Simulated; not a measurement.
**ReW12S26 (cell charge +1, with a compensating background) (cell with a defect): density, localisation and related maps**

The calculation's input:

```
crystal:
  lattice:
    - [6.3754946469, 1.8404467753, -7.4744493329]
    - [-1.5938736617, -6.4415637136, -7.4744493329]
    - [-4.7816209852, 4.6011169382, -7.4744493329]
  atoms:
    - { symbol: Re, position: [0.3133807614, 0.9067566333, 0.7801564782], spin: 2.0 }
    - { symbol: W, position: [0.6129693686, 0.8463087057, 0.539517284] }
    - { symbol: W, position: [0.2318305461, 0.6905282651, 0.0765225951] }
    - { symbol: W, position: [0.5368275958, 0.6140725324, 0.8479152697] }
    - { symbol: W, position: [0.152336758, 0.4623538117, 0.3840863939] }
    - { symbol: W, position: [0.0748434878, 0.2357194238, 0.6883330075] }
    - { symbol: W, position: [0.9218232849, 0.7692608366, 0.307673855] }
    - { symbol: W, position: [0.8446953456, 0.5377740169, 0.6162441902] }
    - { symbol: W, position: [0.4615786181, 0.3823972384, 0.1548275276] }
    - { symbol: W, position: [0.7697347736, 0.3065274729, 0.9225348687] }
    - { symbol: W, position: [0.3824081886, 0.1585497595, 0.4578959113] }
    - { symbol: W, position: [1.0011643621, 0.9990402652, 0.9987366734] }
    - { symbol: W, position: [0.6918784537, 0.0763007002, 0.2306184786] }
    - { symbol: S, position: [0.9024775061, 0.5203049604, 0.365723007] }
    - { symbol: S, position: [0.2116333697, 0.4417187927, 0.1352122334] }
    - { symbol: S, position: [0.825402468, 0.2883687956, 0.6730592999] }
    - { symbol: S, position: [0.1334910587, 0.2137524166, 0.4409146983] }
    - { symbol: S, position: [0.7518035557, 0.056723439, 0.9804473393] }
    - { symbol: S, position: [0.671574545, 0.8273117554, 0.28997752] }
    - { symbol: S, position: [0.519824421, 0.3639884107, 0.9051674672] }
    - { symbol: S, position: [0.4426430426, 0.1332591171, 0.2108755417] }
    - { symbol: S, position: [0.0625091282, 0.979972282, 0.751022867] }
    - { symbol: S, position: [0.3610102965, 0.9084722332, 0.5264227053] }
    - { symbol: S, position: [0.9810484711, 0.7500918903, 0.0577608583] }
    - { symbol: S, position: [0.5950222968, 0.5966209742, 0.5970433697] }
    - { symbol: S, position: [0.2882009868, 0.6654831113, 0.8293237185] }
    - { symbol: S, position: [0.0425903624, 0.6604436412, 0.5059213093] }
    - { symbol: S, position: [0.3517993124, 0.5818210177, 0.2754415595] }
    - { symbol: S, position: [0.9666226382, 0.429801504, 0.8143363016] }
    - { symbol: S, position: [0.2739445631, 0.3542856049, 0.5813013489] }
    - { symbol: S, position: [0.8916156344, 0.1967058684, 0.1203892266] }
    - { symbol: S, position: [0.8115397205, 0.9671985781, 0.4299239656] }
    - { symbol: S, position: [0.6597031489, 0.5038601777, 0.0450409081] }
    - { symbol: S, position: [0.5840429402, 0.2746119681, 0.3521977744] }
    - { symbol: S, position: [0.2006027415, 0.1207003692, 0.8874552646] }
    - { symbol: S, position: [0.5000257719, 0.041039393, 0.6630405686] }
    - { symbol: S, position: [0.1209707188, 0.8899806698, 0.1978747542] }
    - { symbol: S, position: [0.7351517334, 0.7366232503, 0.7370469727] }
    - { symbol: S, position: [0.4326092943, 0.8090583974, 0.9753391406] }
  host:
    lattice:
      - [1.5938736617, 0.9202233877, 7.4744493329]
      - [-1.5938736617, 0.9202233877, 7.4744493329]
      - [0.0, -1.8404467753, 7.4744493329]
    atoms:
      - { symbol: W, position: [0.0006774492, 0.0006774492, 0.0006774492] }
      - { symbol: S, position: [0.4040742707, 0.4040742707, 0.4040742707] }
      - { symbol: S, position: [0.2639482801, 0.2639482801, 0.2639482801] }
total_charge: 1
basis:
  ecutwfc: 420
  xc_grid: 2
kpoints:
  mp_grid: { grid: [2, 2, 2], shift: [0.5, 0.5, 0.5] }
hamiltonian:
  xc: pbe
scf:
  occupations: { method: gaussian, width: 0.01 }
output:
  forces: true
  stress: false
  eigenvalues: true
  populations: true
  charged_corrections:
    defect_position: [0.30701486, 0.92239947, 0.76855332]
    epsilon: [[11.5894, 0.0, 0.0], [0.0, 11.5894, 0.0], [0.0, 0.0, 3.2072]]
  write_density: true
  write_potential: true
  elf: true
  volumetric_format: npy
magnetization:
  spin_polarized: true
relax:
  adjacent_minimum: "off"
  f_tol: 0.025
  max_steps: 45
```

Run with:

```sh
dft run input.yaml --threads 4 --pin off --max-ram 10240MiB --backend cpu --events-out ev --progress --plain --runs-dir out
```

The fields are those of the run's last geometry, not of the input's.

The program warned that a starting moment wasn't kept; spin-polarised, but the moments vanished.

These are results of DFT PBE, scalar-relativistic, plane waves, PAW, not measurements.

Core electrons are frozen (PAW), and the valence fields are smoothed inside the atomic spheres.

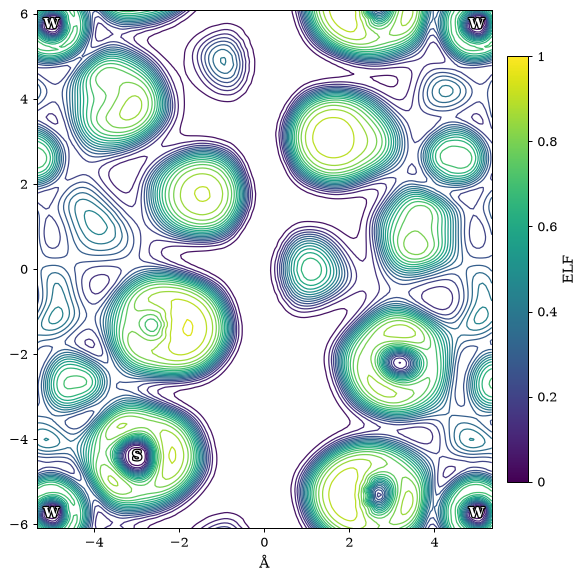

Figure 1. Electron localisation function on the (110) plane of the calculation cell.

Q: What do the fields say about this system?

A: Atoms in the plane: W and S.
Atoms just off the plane (Re, 0.6 Å away, W, 0.6 Å away and S, 0.3 Å away) can leave unmarked features too.
W–S (2.42 Å): the ELF peaks at about 0.85 in the valence shell of S, 0.8 Å from its nucleus, and is about 0.50 at the midpoint.
The features right at W lie inside the PAW spheres, where the map follows smoothed inner orbitals and isn't to be read closely.

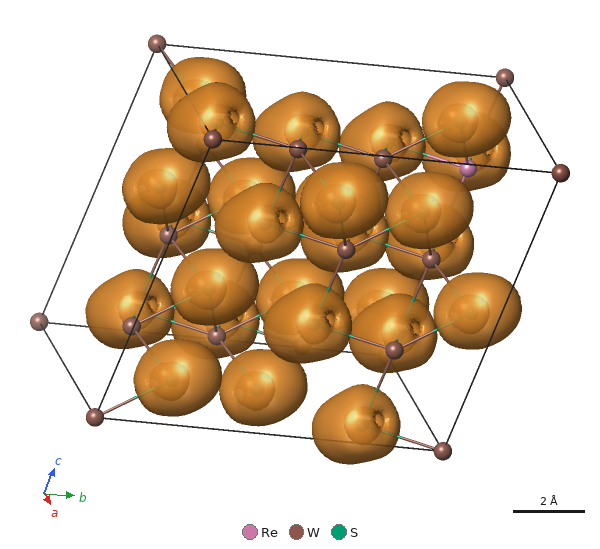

Figure 2. Isosurface of the electron localisation function at 0.7 (orange), seen at an oblique angle. Core shells and regions of very low density are left out. Sticks mark near contacts.

Q: Describe the localisation domains.

A: The ELF exceeds this value in 26 regions wrapped around S (the valence shell of each), counted in one cell of 39 atoms. Regions shared between cells count once. Along the contacts the grid gives the following. Re–S (2.40 Å): the ELF peaks at about 0.85 in the valence shell of S, 0.8 Å from its nucleus, and is about 0.50 at the midpoint.

Q: Metal or insulator at this level of theory?

A: It is gapped, with a Kohn–Sham gap of 1.8 eV on the k-point mesh (the band edges may lie off the mesh, which would make the gap smaller).

Run time: the PBE relaxation behind this (39 atoms in its input) took 2.2 min of wall time on 4 threads of AMD EPYC 9R45 (Zen 5), with a peak memory of 3.8 GiB. The machine was shared with other jobs. The program was a development build.
